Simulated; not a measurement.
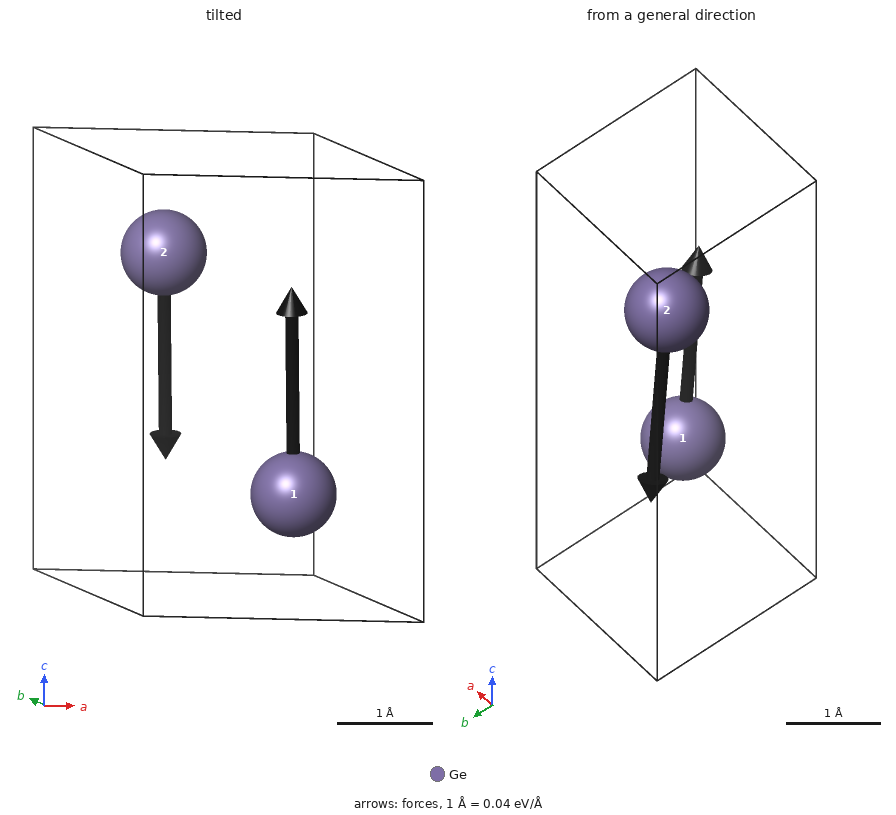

This spheres-only model is shown slightly off an axis and from a general direction. Lines trace the edges of the cell (the run's own, in a reduced setting). The arrows are the computed forces on the atoms.

System: Ge. The numbers come from DFT PBE, scalar-relativistic, plane waves, PAW, using plane waves to 420 eV, k-points about 0.17 Å⁻¹ apart, Gaussian smearing of 0.1 eV, no spin polarisation.

Would an optimiser stop at this geometry?

Answer. No. The atoms still feel forces of up to about 0.073 eV/Å, above a usual threshold of 0.01 to 0.03 eV/Å.

Identify the atom with the maximum force.

Answer. Ge1 and Ge2, about 0.073 eV/Å.

The initial geometry was a structure listed in the Materials Project. The cell was then strained or its atoms displaced on purpose. It went into a calculation with the program.

Cost: the PBE single point behind this (2 atoms in its input) took 28 s (wall time) on one thread (processor not recorded). The program was a development build.
